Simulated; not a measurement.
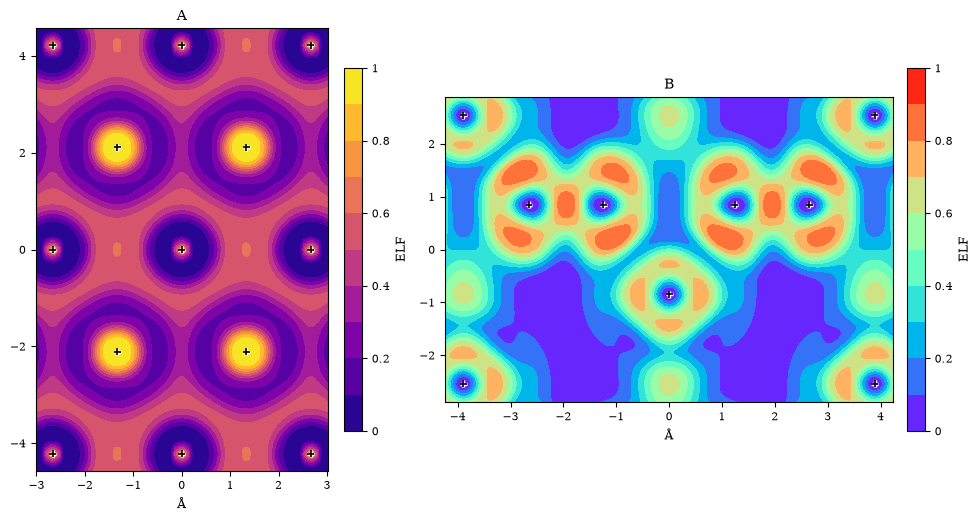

The electron localisation function of 2 systems, each on a plane through atoms (crosses mark nuclei in the plane).

Method: DFT PBE, scalar-relativistic, plane waves, PAW.

System 1: AlNi, the (110) plane of the conventional cell. Space group P4/mmm; a point of a scan over the structure, not its minimum; a structure from a database of computed crystals, not necessarily the ambient phase; computed pressure about 4 GPa in this cell; computed without spin polarisation; PAW files of the earlier set (soft_1).

System 2: WN2, the (110) plane of the conventional cell. Space group P6₃/mmc; a structure from a database of computed crystals, not necessarily the ambient phase; PAW files of the earlier set (soft_1).

```yaml
crystal:
  lattice:
    - [2.93112, 0.00000, 0.00000]
    - [-1.46556, 2.53843, 0.00000]
    - [0.00000, 0.00000, 7.78579]
  atoms:
    - { symbol: W, position: [0.33333, 0.66667, 0.75000] }
    - { symbol: W, position: [0.66667, 0.33333, 0.25000] }
    - { symbol: N, position: [0.00000, 0.00000, 0.90964] }
    - { symbol: N, position: [0.00000, 0.00000, 0.09036] }
    - { symbol: N, position: [0.00000, 0.00000, 0.40964] }
    - { symbol: N, position: [0.00000, 0.00000, 0.59036] }
```

### Which map belongs to which system?

Panel A is system 1, AlNi: the plane holds Al and Ni. Al–Ni (2.50 Å): the ELF is about 0.40 at the midpoint. Panel B is system 2, WN2: the plane holds W and N. N–N (1.41 Å): the ELF peaks at about 0.85 between the atoms: a covalent bond.

Wall time of the runs: PBE single point (2 atoms), 19 s; PBE cell relaxation (6 atoms), 45 s. They ran on 2 threads of Arm Neoverse N1. Launch command: `dft run input.yaml --threads 2 --pin off --max-ram 4096MiB --backend cpu --events-out ev --progress --plain --runs-dir out`. Each time covers all that its run computed. The hosts were shared, so the times are rough. The program was a development build.
